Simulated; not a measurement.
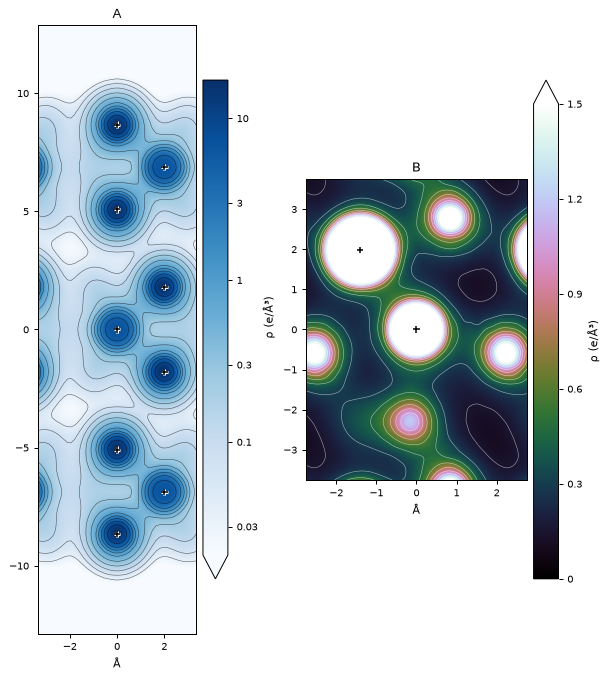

The valence pseudo-density of 2 systems, each on a plane through atoms (crosses mark nuclei in the plane).

Level of theory: DFT LDA, scalar-relativistic, plane waves, PAW.

System 1: GeRh, the (011) plane of the conventional cell. Space group P2₁3; a cell that goes back to a database of computed crystals (as listed there, or changed since), not necessarily the ambient phase; computed without spin polarisation.

```
CELL_PARAMETERS angstrom
4.81122 0.00000 0.00000
0.00000 4.81122 0.00000
0.00000 0.00000 4.81122
ATOMIC_POSITIONS crystal
Ge 0.16202 0.33798 0.66202
Ge 0.33798 0.66202 0.16202
Ge 0.66202 0.16202 0.33798
Ge 0.83798 0.83798 0.83798
Rh 0.86951 0.63049 0.36951
Rh 0.63049 0.36951 0.86951
Rh 0.36951 0.86951 0.63049
Rh 0.13049 0.13049 0.13049
```

System 2: Te₂Mo (slab), the (110) plane of the calculation cell, a cut from vacuum to vacuum. Computed without spin polarisation.

```xyz
9
Lattice="3.4710 0.0000 0.0000 -1.7355 3.0059 0.0000 0.0000 0.0000 60.6738" Properties=species:S:1:pos:R:3 pbc="T T T"
Te    0.0000    2.0040   21.6660
Mo    1.7355    1.0020   23.4577
Te    0.0000    2.0040   25.2555
Te    1.7355    1.0020   28.5403
Mo    0.0000    2.0040   30.3369
Te    1.7355    1.0020   32.1334
Te    0.0000    2.0040   35.4183
Mo    1.7355    1.0020   37.2161
Te    0.0000    2.0040   39.0078
```

**Match each panel to its system.**

Panel A is system 2, Te₂Mo: the plane holds Te and Mo. Te–Mo (2.69 Å): ρ at the midpoint is about 0.47 e/Å³. Panel B is system 1, GeRh: the plane holds Ge and Rh. Ge–Rh (2.44 Å): ρ at the midpoint is about 0.52 e/Å³.

Timing: of two timed runs behind this (LDA cell relaxation; inputs of 8 to 9 atoms), the shorter needed 3.1 min of wall time and the longer 4.1 min, on 2 to 4 threads of Arm Neoverse V1. Launch command of the longer: `dft run input.yaml --threads 4 --pin off --max-ram 10240MiB --backend cpu --events-out ev --progress --plain --runs-dir out`. The hosts were shared with other jobs. The program was a development build.
